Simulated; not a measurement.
A periodic structure is given below.

```cif
data_structure
_symmetry_space_group_name_H-M 'P 1'
_symmetry_Int_Tables_number 1
_cell_length_a 3.4191
_cell_length_b 5.0181
_cell_length_c 28.2427
_cell_angle_alpha 90.000
_cell_angle_beta 90.000
_cell_angle_gamma 109.918
_cell_volume 455.58
loop_
_atom_site_label
_atom_site_type_symbol
_atom_site_fract_x
_atom_site_fract_y
_atom_site_fract_z
_atom_site_occupancy
As1 As 0.07680 0.15361 0.26556 1
Ta1 Ta 0.48831 0.97661 0.33233 1
As2 As 0.77305 0.54611 0.35358 1
As3 As 0.05056 0.10111 0.40534 1
Ta2 Ta 0.33530 0.67061 0.42659 1
As4 As 0.74681 0.49361 0.49336 1
As5 As 0.48861 0.97722 0.50664 1
Ta3 Ta 0.90011 0.80022 0.57341 1
As6 As 0.18486 0.36972 0.59466 1
As7 As 0.46236 0.92472 0.64642 1
Ta4 Ta 0.74711 0.49422 0.66767 1
As8 As 0.15861 0.31722 0.73444 1
```

Describe what this structure looks like.

Formula: TaAs2. One cell contains 4 Ta, 8 As, 12 atoms in all. Ta takes two kinds of site: two a cell with seven As and one Ta (2.68 to 2.75 Å to As, 3.03 Å to Ta); two a cell with eight As and one Ta (2.68 to 2.75 Å to As, 3.03 Å to Ta). Some metal-metal contacts may not be counted. With all contacts inside bonding distance counted, the coordination numbers are As 2 to 5 (mean 4.0). Some metal-metal contacts may not be counted. The contacts within bonding distance build TaAs2 layers parallel to (001).

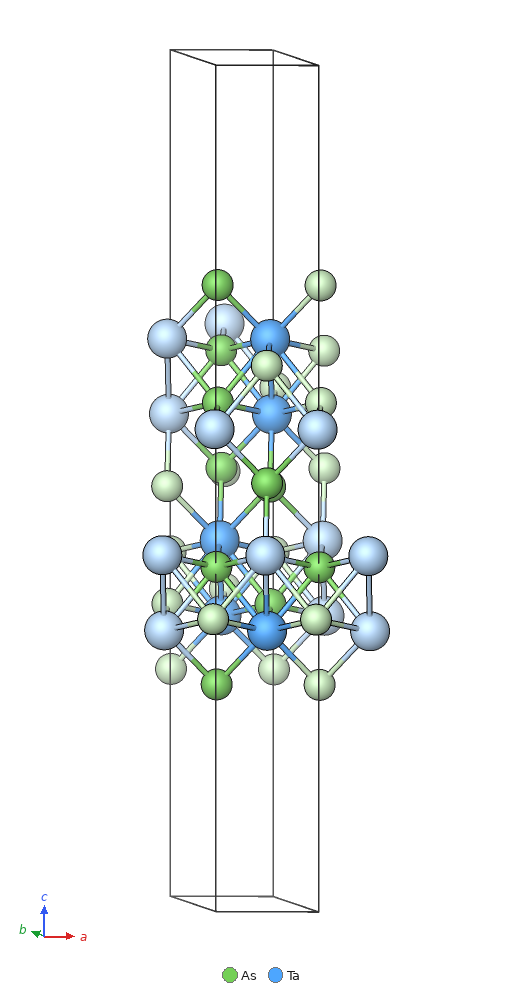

Shown here is a ball-and-stick view of the crystal, taken slightly off an axis. The simulation cell is outlined; an atom on or near a face, edge or corner is repeated at each equivalent position. Periodic images bonded to atoms of the box are shown as well, in fainter colours. Colours: tantalum blue, arsenic green.

The initial geometry was a structure based on an entry of the Materials Project, from which, or from its relaxed cell, a slab was cut. Earlier steps of the study may have refined or changed the cell and positions. It was set up as input for a calculation with the program.

Time and hardware: the PBE relaxation behind this (12 atoms in its input) was stopped at its time limit after 42 min of wall time on one thread of Arm Neoverse V2, with a peak memory of 1.6 GiB. Launch command: `dft run input.yaml --threads 1 --pin off --max-ram 2560MiB --backend cpu --events-out ev --progress --plain --runs-dir out`. The host was shared, and the program was a development build.
